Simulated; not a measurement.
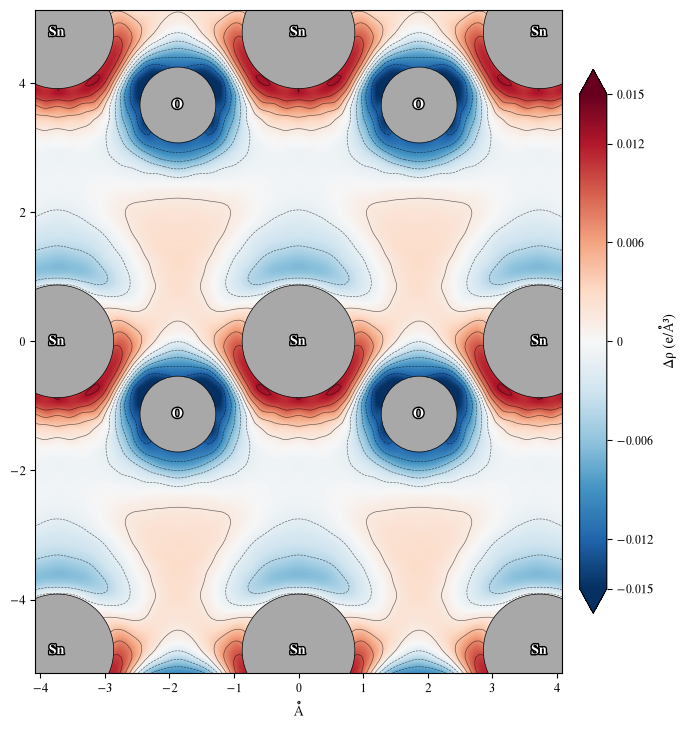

SnO. Difference of the valence pseudo-densities of two functionals at the same geometry, on the (010) plane of the calculation cell: one of REVPBE and r2SCAN less the other.

Both computed with an electronic-structure code (plane waves, PAW), on the same k-point mesh. Grey discs cover the atomic cores.

Which was subtracted from which, and what does the map show?

Answer. It is REVPBE less r2SCAN. Against r2SCAN, REVPBE gives more density around Sn (+0.006 e/Å³ on average at 1.0 Å from the nucleus), less density around O (−0.012 e/Å³ on average at 0.7 Å from the nucleus) and a change of +0.007 e/Å³ at the midpoint of Sn–O.

Of two timed runs behind this (inputs of 4 atoms), the shorter took 6.2 s of wall time and the longer 13 s, on 2 threads of Intel Xeon at 2.5 GHz (Skylake/Cascade Lake). The hosts were shared with other jobs. The program was a development build.
